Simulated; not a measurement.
## Run report: Al, single-point calculation

- system: Al (slab, 10 atoms in the cell)
- method: DFT PBE, scalar-relativistic, plane waves, PAW, no spin polarisation

The structure derives from a Materials Project entry. It belongs to a series of runs on one base structure; here: (0 0 1) slab cut from the bulk. Figures and captions count atoms from 1; the log counts them from 0 in places.

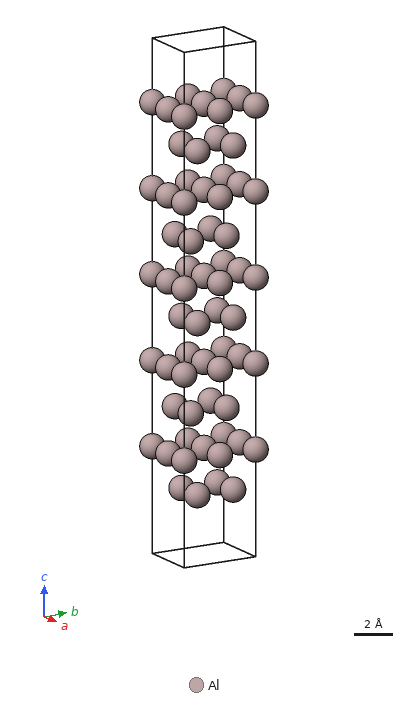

Fig. 1: The structure as given in the input (spheres-only view of the 2 × 2 repeat of the cell, with the vacuum cut short, seen slightly off an axis). An atom can appear more than once, as a periodic image.

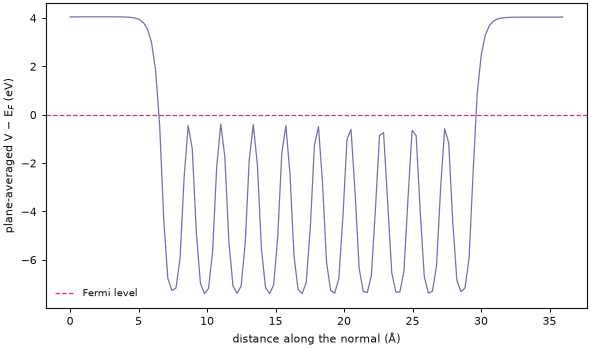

Fig. 2: Plane average of the electrostatic potential energy of an electron across the cell, from the Fermi level. The vacuum level lies 4.04 eV above the Fermi level.

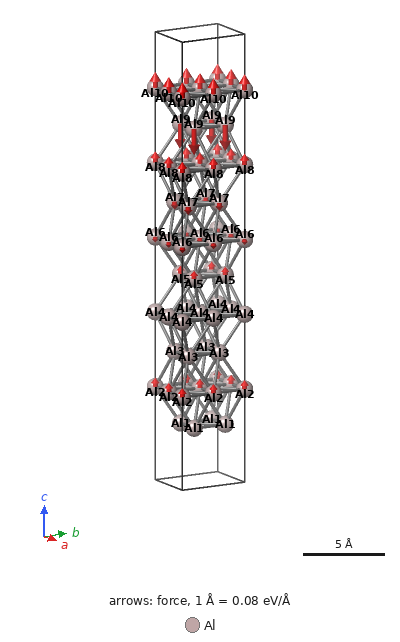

Fig. 3: Forces on the atoms as red arrows (ball-and-stick view of the 2 × 2 repeat of the cell, with the vacuum cut short, seen slightly off an axis; atoms are numbered from 1 in the order of the input); the smallest are left out. The largest act on Al9 (0.13 eV/Å); Al10 (0.08 eV/Å); Al8 (0.06 eV/Å); Al2 (0.04 eV/Å). The geometry is not a stationary point of this energy.

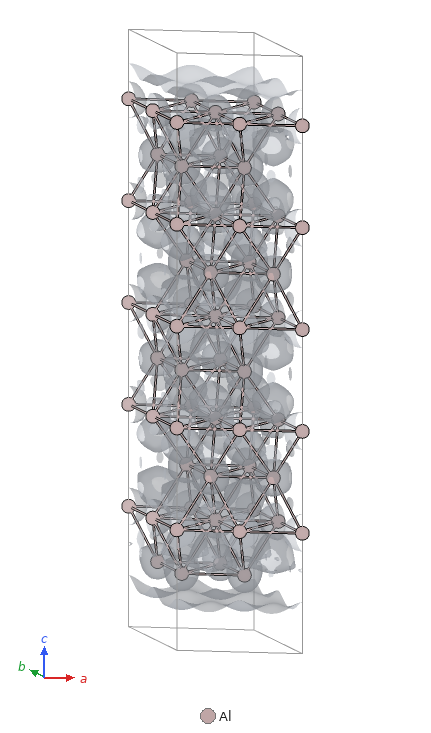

Fig. 4: Isosurface of the ELF at 0.5 (grey), seen slightly off an axis. Only the valence region is drawn (cores and ρ < 0.01 e/Å³ removed). Sticks mark near contacts. The ELF exceeds this value in sheets that run through the cell in two directions, counted in one cell of 10 atoms. Along the contacts the grid gives the following. The plotted fields are those of the smooth pseudo-waves, so they aren't physical inside the PAW spheres.

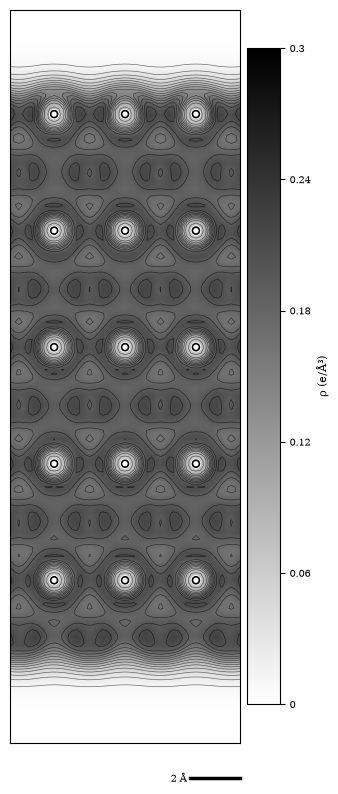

Fig. 5: Valence electron density on the (11̄0) plane of the calculation cell, a cut from vacuum to vacuum. Circles mark the nuclei in the plane (Al). Al–Al (2.85 Å): the density is about 0.2 e/Å³ at the midpoint. The density dies away to nearly zero in the vacuum.

These pictures come from the run below.

## The input
```yaml
crystal:
  lattice:
    - [2.854322333, 0.0, 0.0]
    - [-1.4271611665, 2.471915651, 0.0]
    - [0.0, 0.0, 36.1121833172]
  atoms:
    - { symbol: Al, position: [0.3333333333, 0.6666666667, 0.2076861411] }
    - { symbol: Al, position: [0.0, 0.0, 0.2726447764] }
    - { symbol: Al, position: [0.6666666667, 0.3333333333, 0.3376034117] }
    - { symbol: Al, position: [0.0, 0.0, 0.402562047] }
    - { symbol: Al, position: [0.3333333333, 0.6666666667, 0.4675206823] }
    - { symbol: Al, position: [0.0, 0.0, 0.5324793177] }
    - { symbol: Al, position: [0.6666666667, 0.3333333333, 0.597437953] }
    - { symbol: Al, position: [0.0, 0.0, 0.6623965883] }
    - { symbol: Al, position: [0.3333333333, 0.6666666667, 0.7273552236] }
    - { symbol: Al, position: [0.0, 0.0, 0.7923138589] }
basis:
  ecutwfc: 420
kpoints:
  mp_grid: { grid: [12, 12, 1] }
hamiltonian:
  xc: pbe
scf:
  occupations: { method: gaussian, width: 0.1 }
output:
  forces: true
  stress: true
  eigenvalues: true
  write_density: true
  write_potential: true
  elf: true
  volumetric_format: npy
efield:
  axis: 3
  dipole_correction: true
  ramp_width: 0.04
```

Run as:
```bash
dft run input.yaml --threads 1 --pin off --max-ram 2560MiB --backend cpu --events-out ev --progress --plain --runs-dir out
```

## Log
```
Engine: dft, x86_64-unknown-linux-gnu
Pseudopotentials: kind: paw
Pseudopotential: Al, paw, valence charge 3, recommended cutoff 420 eV (normal), Al.paw
Functional definition: PBE
  parameter kappa = 0.804
  parameter beta = 0.06672455060314922
  exchange = pbe_x(kappa = kappa, mu = beta*pi^2/3)
  correlation = pbe_c(beta = beta)
Crystal: 10 atoms, lattice volume = 254.795 Å³
Basis set: ecut = 420 eV, 5005 PW (Γ), exchange–correlation on 40×40×486 points (8 copies of the dense FFT grid, shifted against one another)
Bands: 25, of which v1, the nominal top of the filled ones, is band 15 counted from 1 (14 counted from 0)
Symmetry: 6 space group operations
Space group: P3m1 (ITA 156), of the structure as read, at distance tolerance 6.3e-5 Å
k-points: 19 of 144 (time reversal used)
Non-local potential: Al, projectors of the file, l = 0: 2, l = 1: 2, l = 2: 1
PAW form: soft (Blöchl's): semilocal exchange-correlation on the pseudo side does not see the compensation charge
PAW one-centre angular grid: Al, 110 points (default); XC on 64 Gauss nodes
Initial density: superposition of atomic densities (neutral atoms: chi_scale 0, normalization atom), corrected by the library's trained network
Initial wavefunctions: pseudopotential atomic-orbital guess
Functional: x = pbe(κ = 0.804, μ = 0.2195149727645171), c = pbe(β = 0.06672455060314922)
SCF iter   1: F=—  HF=-5374.196192 eV  |F-HF|=—  |Δ(HF+E_count)|=         —  Δρ=1.62e-3  dr2=2.69e-1  ethr=1.77e-3  p=-0.000 e·Å  D=-3.84e-5 V/Å  ΔV_dip=0.00 eV  dr2_dipole=4.20e-4  V_vac-E_F(+/−)=4.08/4.08 eV  ⟨swp⟩=11.1  Hψ=3513  notcnv=0  defer=2
efield: sawtooth ramp at fractional position 0.9800 (placed from the atoms, in the widest stretch of the axis that holds none; the zero of the levels goes with the place), width 0.0400; the density the first Hamiltonian is built on has a dipole p = -0.000 e·Å; the dipole correction subtracts the counter field D = -3.84e-5 V/Å, which shifts the + side's vacuum level by +0.00 eV against the − side's; the planar-averaged density in the ramp window peaks in size at 3.2e-5 e/Å³
preconditioner: auto → LDOS  [metal: Δε(μ)=0.006 eV  Ē_g=6.952 eV  σ=0.100 eV  W_gap=0.03  n_scr=20 (ndim 8)  ℏωp=12.7 eV  f_vac=0.291  D(μ)=4.56/eV (n_scr^D=20)  β→1.0]
SCF iter   2: F=—  HF=-5374.190334 eV  |F-HF|=—  |Δ(HF+E_count)|=   5.86e-3  Δρ=4.71e-4  dr2=5.09e-3  ethr=8.97e-4  p=-0.000 e·Å  D=-5.48e-5 V/Å  ΔV_dip=0.00 eV  dr2_dipole=5.75e-3  V_vac-E_F(+/−)=4.08/4.07 eV  ⟨swp⟩=1.5  Hψ=658  notcnv=0  defer=22
SCF iter   3: F=—  HF=-5374.190401 eV  |F-HF|=—  |Δ(HF+E_count)|=   6.66e-5  Δρ=1.69e-4  dr2=8.03e-4  ethr=1.70e-5  p=0.000 e·Å  D=2.86e-4 V/Å  ΔV_dip=-0.01 eV  dr2_dipole=9.72e-11  V_vac-E_F(+/−)=4.05/4.06 eV  ⟨swp⟩=2.5  Hψ=692  notcnv=0  defer=22
SCF iter   4: F=—  HF=-5374.190371 eV  |F-HF|=—  |Δ(HF+E_count)|=   2.98e-5  Δρ=3.36e-5  dr2=3.80e-5  ethr=2.68e-6  p=0.001 e·Å  D=4.01e-4 V/Å  ΔV_dip=-0.01 eV  dr2_dipole=1.13e-6  V_vac-E_F(+/−)=4.04/4.06 eV  ⟨swp⟩=2.1  Hψ=630  notcnv=0  defer=22
SCF iter   5: F=—  HF=-5374.190364 eV  |F-HF|=—  |Δ(HF+E_count)|=   6.91e-6  Δρ=9.62e-6  dr2=4.21e-6  ethr=1.27e-7  p=0.001 e·Å  D=4.01e-4 V/Å  ΔV_dip=-0.01 eV  dr2_dipole=2.35e-7  V_vac-E_F(+/−)=4.04/4.05 eV  ⟨swp⟩=2.4  Hψ=677  notcnv=0  defer=22
SCF iter   6: F=—  HF=-5374.190364 eV  |F-HF|=—  |Δ(HF+E_count)|=   1.39e-7  Δρ=4.36e-6  dr2=2.39e-7  ethr=1.40e-8  p=0.001 e·Å  D=4.15e-4 V/Å  ΔV_dip=-0.01 eV  dr2_dipole=4.91e-8  V_vac-E_F(+/−)=4.04/4.05 eV  ⟨swp⟩=1.6  Hψ=529  notcnv=0  defer=22
SCF iter   7: F=-5374.190365 eV  HF=-5374.190364 eV  |F-HF|=5.77e-10  |Δ(HF+E_count)|=   4.55e-8  Δρ=8.63e-7  dr2=6.23e-9  ethr=3.33e-10  p=0.001 e·Å  D=4.18e-4 V/Å  ΔV_dip=-0.02 eV  dr2_dipole=6.17e-10  V_vac-E_F(+/−)=4.04/4.05 eV  ⟨swp⟩=21.8  Hψ=4496  notcnv=0
SCF 1 converged in 7 iterations: F = -5374.190365 eV  dr2 = 6.23e-9
  greatest PAW one-centre occupation: 0.468 electrons in one spin orbital (limit 2), on the Al atom at site 9 (counted from 0), in its partial waves of l = 0
WARN: The output density's exchange-correlation potential varies sharply where the density is thin. Do not read a vacuum level from v_tot or v_xc, or from such a field of the output density. On a cell that repeats whose density bears no net charge and no dipole along the vacuum's axis use v_es (v_loc + v_h of the components); under efield.dipole_correction with no amplitude use v_es + v_field, which holds any external_charges[].barrier, or the levels of the report's work_function block, which leave it out; under a non-zero efield.amplitude the vacuum is tilted and has no level; on a cell that repeats and bears such a dipole with no correction it is tilted too, and efield.dipole_correction with no amplitude gives each side of its ramp a level where efield: is served; in a cell that repeats whose density bears a net charge (total_charge, or a fill off its count) it is curved and has none; of a slab under crystal.periodic whose density bears no net charge use v_es, which has a level on each side, short of where the two are joined; of another it falls or rises all the way out and has none; of a slab beside external_charges read slab_vacuum_level instead, which it has where they leave it neutral. The grid or the basis barely resolves most such structure, and the values can differ between equally converged runs; as a rule a tighter scf.convergence.dr2_threshold does not remove it. Where the density itself ripples (under the LDA too) a higher basis.ecutwfc lessens it. The files hold the spikes' plane waves up to the density's cutoff. Files: v_tot_of_output_density and the like, and their columns of v_z.tsv (output.write_potential); v_xc_of_output_density and the like, and their columns of v_comp_z.tsv (output.write_potential_components). Measured: with its Gaussian average of σ = 0.25 Å subtracted twice, the exchange-correlation potential is over 0.1 eV at 27 of the grid points where the equally averaged density (valence and model cores) is under 1e-3 e/Å³, and 0.227 eV at the most among them, at an averaged density of 4.5e-8 e/Å³. The input density's (outcome.potential() and, of a run that writes arrays, v_tot and v_xc) is over 0.1 eV, so measured, at 9 points of its own thin density, 0.157 eV at the most. See output.write_potential in the manual, Limitations
SCF converged after 7 iterations
Free energy (F): -5374.190365 eV
Harris-Foulkes:  -5374.190364 eV  (|F-HF|=5.77e-10)
Internal energy: -5374.168132 eV  (E = F + TS)
E sigma→0 (E₀):  -5374.179248 eV
Entropy (-TS):   -0.022232 eV (-2.223 meV/atom)
Fermi energy:    3.729555 eV
Dipole field:    D = 0.000389 V/Å  (p = 0.000547 e·Å, saw-weighted, corrected)
Work function:   Φ+ = 4.0378 eV   Φ− = 4.0519 eV
Levels:          The Fermi level and band energies are counted from a zero that moves with the ramp; work functions are not
--- Per-component energies (eV) ---
  E_band       = -16.307626
  E_kinetic    = 223.505379
  E_local      = -8465.079364  (includes V_loc(G=0)·N_el)
  E_nonlocal   = 103.936286
  E_hartree    = 4222.134637
  E_xc         = -395.038007
  E_vxc        = -286.455558  (∫ρ·V_xc dr)
  E_paw        = -4673.190614  (= ΣΔE_a)
  E_vpaw       = -36.480433  (= ΣTr[D̂ρ^β])
  E_aug_tail   = -0.000022  (compensation charges beyond the density's cutoff)
  E_efield     = 0.000000  (sawtooth field / dipole correction)
  E_vefield    = 0.000000  (∫n·V_field dr)
  E_ewald      = 3609.563573
  E_smearing   = -0.022232  (= −TS)
  E_closure    = 0.000000  (closes the sum)
  Σ components = -5374.190365   (vs F -5374.190365, Δ=0.00e0)
--- Forces (eV/Å), atoms counted from 1 ---
  atom   1  Al     0.00000000    -0.00000000    -0.00533684
  atom   2  Al     0.00000000     0.00000000     0.04497235
  atom   3  Al    -0.00000000     0.00000000    -0.02271955
  atom   4  Al     0.00000000    -0.00000000     0.00612630
  atom   5  Al     0.00000000    -0.00000000     0.03920478
  atom   6  Al    -0.00000000    -0.00000000    -0.02776238
  atom   7  Al    -0.00000000     0.00000000    -0.03925259
  atom   8  Al     0.00000000    -0.00000000     0.05580592
  atom   9  Al     0.00000000    -0.00000000    -0.13090087
  atom  10  Al    -0.00000000     0.00000000     0.07987399
  max |Σ_I F_I| component: 1.11e-5 eV/Å
--- Stress (GPa, compression-positive) ---
       -0.474872       0.000000      -0.000000
        0.000000      -0.474872      -0.000000
       -0.000000      -0.000000      -0.203044
  P = ⅓ Tr σ = -0.3843 GPa (-3.843 kbar)
--- Band table (eV; the first three rows and the last of 19) ---
  k-point 0: bands = ["-7.2733", "-7.0830", "-6.7753", "-6.3509", "-5.8021", "-5.1380", "-4.3623", "-3.4764", "-2.4874", "-1.3773", "-0.2992", "0.9938", "2.3215", "3.6901", "5.0549", "6.3120", "7.1690", "7.9423", "8.1252", "9.5158", "9.6286", "11.4497", "11.5323", "13.6292", "13.6430"]
  k-point 1: bands = ["-7.1053", "-6.9152", "-6.6078", "-6.1839", "-5.6356", "-4.9722", "-4.1972", "-3.3121", "-2.3239", "-1.2134", "-0.1419", "1.1517", "2.4778", "3.8442", "5.2069", "6.4639", "7.3288", "8.0989", "8.2817", "9.6593", "9.7671", "11.5293", "11.5900", "11.9434", "12.1527"]
  k-point 2: bands = ["-6.6026", "-6.4131", "-6.1067", "-5.6841", "-5.1375", "-4.4761", "-3.7033", "-2.8208", "-1.8351", "-0.7242", "0.3293", "1.6227", "2.9420", "4.2984", "5.6475", "6.8913", "7.7754", "8.4719", "8.6484", "8.9751", "9.0317", "9.2592", "9.6100", "10.0877", "10.2197"]
  k-point 18: bands = ["0.4573", "0.6062", "0.6065", "0.6270", "0.7737", "0.7885", "0.8917", "1.0570", "1.0620", "1.2193", "1.4179", "1.4426", "1.7239", "1.8308", "1.9688", "2.7072", "2.7375", "2.9927", "3.2514", "3.3388", "3.5865", "3.9887", "4.3827", "4.8363", "5.3028"]
```

## Results in brief

```json
{"quantity": "outcome", "value": "converged"}
{"quantity": "electrons treated", "value": "30"}
{"quantity": "free energy", "value": "−5374.1904 eV"}
{"quantity": "work function, top face", "value": "4.04 eV"}
{"quantity": "work function, bottom face", "value": "4.05 eV"}
{"quantity": "Fermi energy", "value": "3.730 eV"}
{"quantity": "gap on the k-point mesh", "value": "none (metallic)"}
{"quantity": "work function (upper face)", "value": "4.04 eV"}
{"quantity": "largest force (length of the vector)", "value": "0.131 eV/Å"}
{"quantity": "hardware", "value": "1 thread of AMD EPYC 7571, 32 GiB of memory available, shared host"}
{"quantity": "wall time", "value": "34 s"}
{"quantity": "peak memory", "value": "0.48 GiB"}
```

## Notes

The program warns: the exchange-correlation potential is rough where the density is thin.
